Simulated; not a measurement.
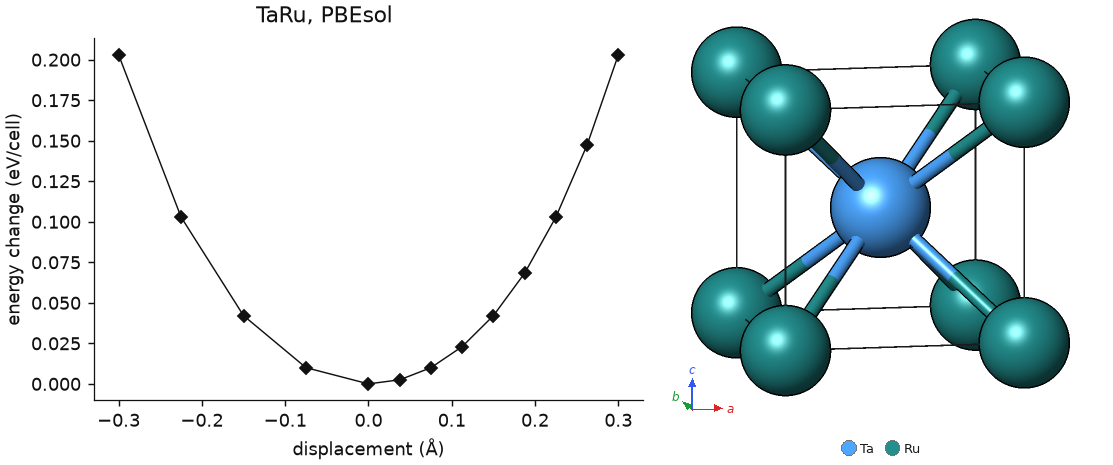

Plotted: energy change against displacement for TaRu, space group Pm-3m (No. 221). The cell is drawn beside the plot.

Structure:
```yaml
crystal:
  lattice:
    - [3.18700, 0.00000, 0.00000]
    - [0.00000, 3.18700, 0.00000]
    - [0.00000, 0.00000, 3.18700]
  atoms:
    - { symbol: Ta, position: [0.50000, 0.50000, 0.50000] }
    - { symbol: Ru, position: [0.00000, 0.00000, 0.00000] }
```

How it was computed, with an electronic-structure code: all atoms of one element of a crystal moved along a line, all else fixed, by plane-wave density functional theory with PAW datasets, free energies less that of the undisturbed cell, pressure positive in compression; scalar-relativistic. Level: PBEsol, no spin polarisation.

wave cutoff 420 eV; k mesh 16×16×16; occupations Gaussian; smearing width 0.15 eV; k shift (0, 0, 0) (mesh steps); start as given; moved element Ru; direction (0.7071, 0.7071, 0) (Cartesian unit vector).

The points at displacement −0.225, −0.075, 0.15 and 0.3 follow from computed ones by symmetry.

From this curve and the settings, what does the calculation give for the force along the direction (sum over moved atoms) and pressure at the same points?

The force along the direction (sum over moved atoms) falls from 1.64 eV/Å at displacement −0.3000 Å to −1.64 eV/Å at 0.3000 Å, and changes sign near 0.000 Å. The pressure goes from −4.532 GPa at displacement −0.3000 Å to −4.532 GPa at 0.3000 Å, not monotonically, with a low of −10.982 GPa at 0.0000 Å.

```
displacement (Å)  force along the direction (sum over moved atoms) (eV/Å)  pressure (GPa)
         -0.3000                                                     1.64          -4.532
         -0.2250                                                     1.05          -7.471
         -0.1500                                                     0.60          -9.454
         -0.0750                                                     0.27         -10.605
          0.0000                                                     0.00         -10.982
          0.0375                                                    -0.13         -10.888
          0.0750                                                    -0.27         -10.605
          0.1125                                                    -0.42         -10.129
          0.1500                                                    -0.60          -9.454
          0.1875                                                    -0.81          -8.570
          0.2250                                                    -1.05          -7.471
          0.2625                                                    -1.33          -6.131
          0.3000                                                    -1.64          -4.532
```

Caveats: reference crystal is not relaxed.

Timing: 9 of the runs behind this (PBEsol single point; inputs of 2 atoms) took 6.8 to 13 s of wall time each (median 13 s), on one thread of AMD EPYC 9R45 (Zen 5) or Arm Neoverse V1. Launch command: `dft run input.yaml --threads 1 --pin off --max-ram 2560MiB --backend cpu --events-out ev --progress --plain --runs-dir out`. The hosts were shared, and the program was a development build.
